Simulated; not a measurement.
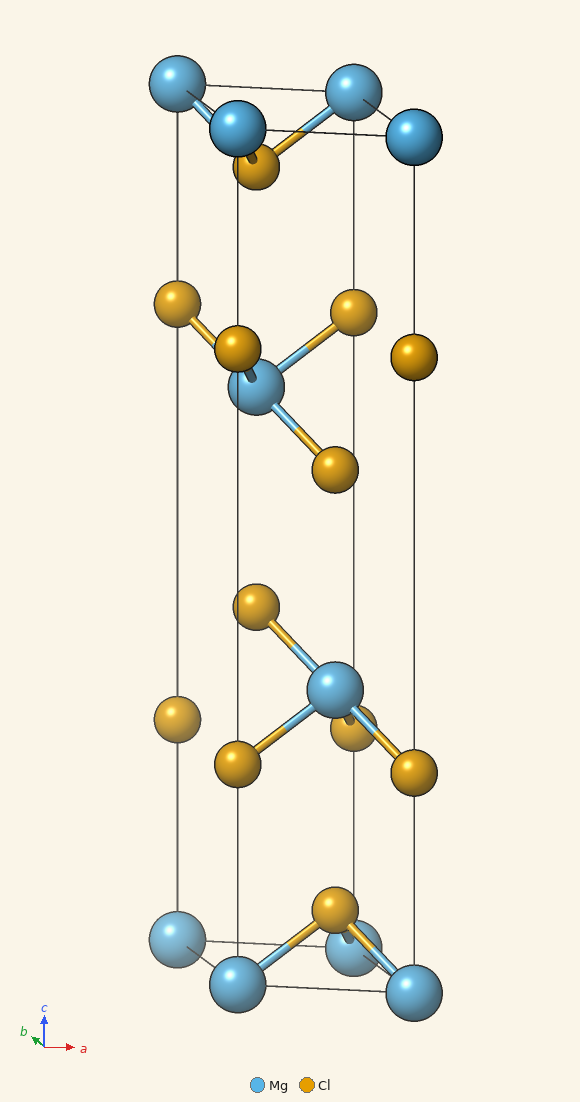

Crystal structure, ball-and-stick style, seen slightly off an axis. The edges of the conventional unit cell are marked.

Unit-cell dimensions: a = 3.645 Å, b = 3.645 Å, c = 18.053 Å, α = 90.00°, β = 90.00°, γ = 120.00°.

Bond cut-offs: Cl–Mg up to 3.16 Å (cut-off distances).

Formula?

Answer. MgCl₂. The cell holds 3 Mg, 6 Cl, counting shared atoms by their share.

Space group?

Answer. R-3m (No. 166), with Mg on 3a and Cl on 6c.

What is Cl bonded to?

Answer. Three Mg in a trigonal pyramidal arrangement at about 2.5 Å.

The starting point was a structure listed in the Materials Project. Earlier steps of the study may have refined or changed the cell and positions. A calculation with the program used it as input.

Time and hardware: the run behind this (3 atoms in its input, 2 SCF iterations) took 8.5 s (wall time) on one thread (processor not recorded). The program was a development build.
